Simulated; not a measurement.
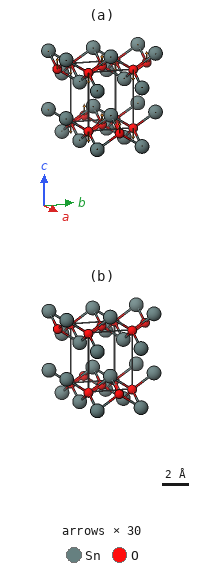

The structure of solid SnO (set up in Pmmn) before (top) and after (bottom) a relaxation, at one scale. The orange arrows give the displacements (the part carried along by the change of the cell is left out), magnified 30 times.

A ball-and-stick model of the cell of the calculation, seen slightly off an axis.

Case: uniaxial strain along a of +4.0 %; b, c and atoms relaxed.

Level of theory: DFT PBEsol, scalar-relativistic, plane waves, PAW.

The input:
```yaml
crystal:
  lattice:
    - [3.9575057418, 0.0, 0.0]
    - [0.0, 3.7672410427, 0.0]
    - [0.0, 0.0, 4.7058972727]
  atoms:
    - { symbol: Sn, position: [0.0, 0.5, 0.2421499067] }
    - { symbol: Sn, position: [0.5, 0.0, 0.7578500933] }
    - { symbol: O, position: [0.5, 0.5, 0.0070898437] }
    - { symbol: O, position: [0.0, 0.0, -0.0070898437] }
basis:
  ecutwfc: 420
kpoints:
  mp_grid: { grid: [14, 14, 12] }
hamiltonian:
  xc: pbesol
scf:
  occupations: { method: gaussian, width: 0.1 }
output:
  forces: true
  stress: true
  eigenvalues: true
relax:
  adjacent_minimum: "off"
  f_tol: 0.008
  max_steps: 40
  cell: { stress_tol: 0.015, fix: [a, angles] }
```

Run as
```bash
dft run input.yaml --threads 1 --pin off --max-ram 2560MiB --backend cpu --events-out ev --progress --plain --runs-dir out
```

Summarise the run.

Answer. The run was cut off at its time limit before the relaxation converged, so the last structure is only a point on the way. After 3 accepted moves (4 points after the start) the energy has fallen by 15.0 meV per cell of the calculation. Largest force component: 0.13 eV/Å at the start, 0.00079 eV/Å at the end. Pressure: −2.06 GPa at the start and −0.38 GPa at the end. The line search rejected the trial step at point 3 of the run, counted from 0. The largest moves relative to the cell, 0.032 Å, are those of O3 and O4. O3 goes along +c. Largest moves by element: O 0.032 Å, Sn 0.004 Å. The drawn cell changes as follows: a unchanged at 3.958 Å, b 3.767 → 3.682 Å (−2.3 %), c 4.706 → 4.749 Å (+0.9 %); the volume changes by −1.4 %. Near-neighbour distances that change, for instance: Sn1–O4 2.219 → 2.204 Å, Sn1–O3 2.267 → 2.255 Å. Among the angles between lasting bonds that change: Sn2–O3–Sn2 116.2° → 113.3°, O4–Sn1–O4 116.2° → 113.3°. The space group stays Pmmn (No. 59).

The PBEsol cell relaxation behind this (4 atoms in its input) was stopped at its time limit after 4.5 min of wall time on one thread of Intel Xeon Platinum 8259CL (Skylake/Cascade Lake), with a peak memory of 0.88 GiB. The host was shared with other jobs. The program was a development build.
